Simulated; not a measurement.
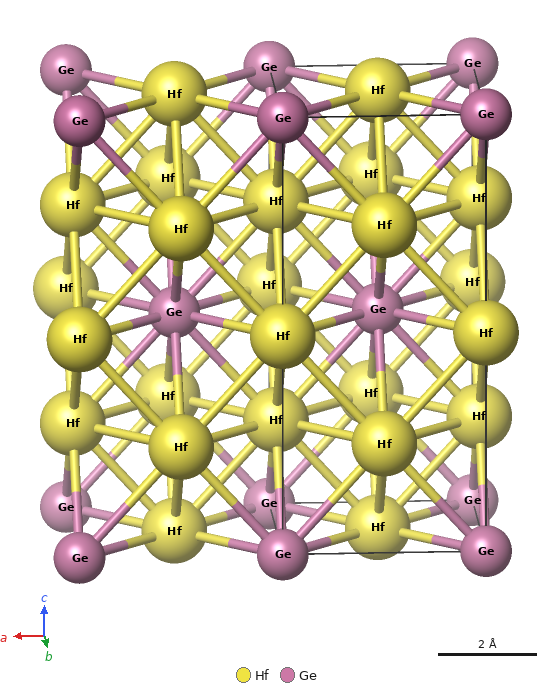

This is a symmetric starting cell of Hf3Ge. The picture is a ball-and-stick view of the conventional cell (2 times the calculation's cell), repeated 2 × 1 × 1 with one cell outlined, seen from a free direction. Lengths and directions refer to the drawn axes.

Theory: DFT PBE, scalar-relativistic, plane waves, PAW. Set-up: plane-wave cutoff 420 eV; k-point mesh 14 × 14 × 14; occupations gaussian; smearing width 0.1 eV; no spin polarisation.

Now this is done to it. The cell is strained by +0.5 % along c and −2.5 % across it (volume −4.4 %), the atoms keeping their fractional coordinates. No relaxation follows. The starting cell wasn't computed here and needn't be at equilibrium, so pressure and forces aren't due to the change alone.

Question: What is the effect?

Answer: The pressure is 5.8 GPa (not all of it need come from the change, since the unchanged cell can be under pressure at this level too). The principal stresses (compression positive) are 2.6 GPa along c and 7.4 GPa across it. All forces vanish by symmetry. Near-neighbour distances before and after: Hf–Hf 2.961 → 2.888 Å, Ge–Hf 2.961 → 2.888 Å, Ge–Hf 3.125 → 3.099 Å, Hf–Hf 3.125 → 3.099 Å. The space group stays I4/mmm (No. 139).

The changed structure in the same view:

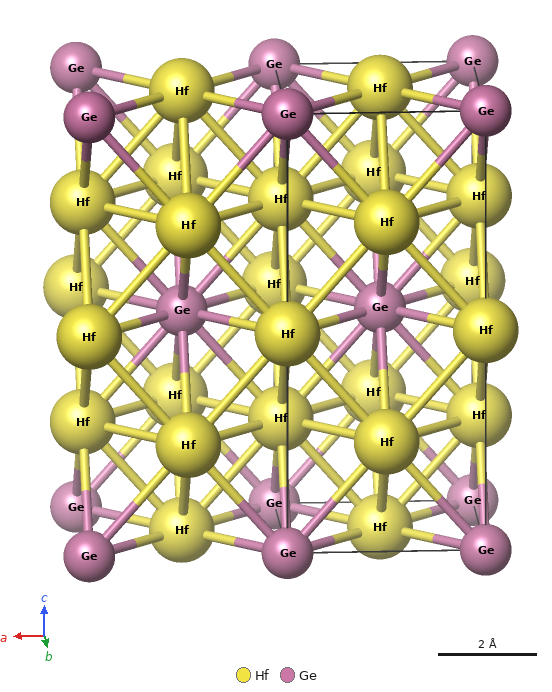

Cost: the PBE single point behind this (4 atoms in its input) needed 2.2 min of wall time on one thread (processor not recorded). The command was `dft run input.yaml --threads 1 --pin off --max-ram 1331MiB --backend cpu --events-out ev --progress --plain --runs-dir out`. The program was a development build.
